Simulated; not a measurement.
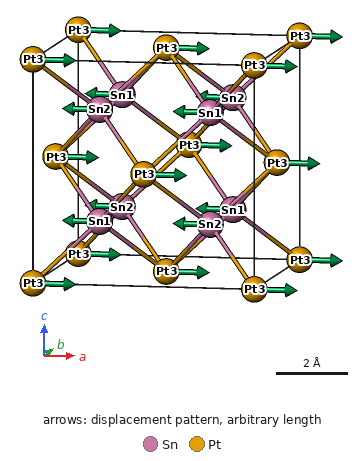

Lattice vibrations of a crystal of Sn$_{2}$Pt at 0.98 times its rest volume, at the zone centre. The optical levels lie at 137 (×3), 149 (×3) cm⁻¹. One mode is drawn. The green arrows are the displacements of the atoms (eigenvector over the root of the mass), of arbitrary overall length and sign. The picture is a ball-and-stick view of the conventional cell (4 times the calculation's cell), seen slightly off an axis. Lengths and directions refer to the drawn axes.

Computed with DFT PBEsol, scalar-relativistic, plane waves, PAW. Settings: plane-wave cutoff 420 eV; k-point mesh 12 × 12 × 12; occupations fermi dirac; smearing width 0.15 eV; no spin polarisation.

The frequencies depend somewhat on the k-mesh and the smearing.

Q: To which level does it belong?

A: The level at 137 cm⁻¹. This is the T₁u mode (triply degenerate; one member of the set is drawn), the lowest optical level, infrared-active by symmetry. The Pt sublattice moves against the Sn sublattice, along a; the kinetic energy is shared as Pt 55 %, Sn 45 %. The crystal is a metal, so free carriers screen the infrared response.

Run time: the PBEsol phonon run behind this took 83 s of wall time on one thread of Arm Neoverse V2, with a peak memory of 1.2 GiB. Launch command: `dft run input.yaml --threads 1 --pin off --max-ram 3072MiB --backend cpu --events-out ev --progress --plain --runs-dir out`. The host was shared, so the time is rough. The program was a development build.
